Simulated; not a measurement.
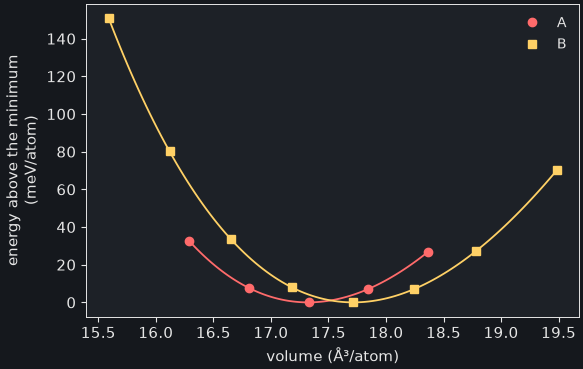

The figure compares two calculations of the energy above the minimum against volume, each curve from its own zero. The first is for ScPt, space group Pm-3m (No. 221).

The cell holds 2 atoms.

Calculation: third-order Birch-Murnaghan fit to density functional energies at scaled volumes of the given relaxed cell, shape and atoms relaxed at each volume; energies count from the fitted minimum; plane waves with PAW datasets, Γ-centred k mesh. Level: PBEsol, no spin polarisation.

```csv
setting,value
wave cutoff,420 eV
k mesh,14×14×14
occupations,Gaussian
smearing width,0.1 eV
```

In the second, the level changes from PBEsol to r2SCAN. The second calculation uses wave cutoff 500.0 eV.

Q: Which of A and B is the second calculation, and what did the change do?

A: B. The equilibrium volume rises from 17.32 to 17.72 Å³/atom (+2.3 %) and the bulk modulus hardly changes (152 and 151 GPa).

V0 and the bulk modulus come from third-order Birch–Murnaghan fits.

Run times: 13 of the runs behind this (inputs of 2 atoms) needed 3.6 to 38 s of wall time each (median 7.1 s), on one thread of various Arm Neoverse and Intel Xeon processors. The hosts were shared, so the times are rough. The program was a development build.
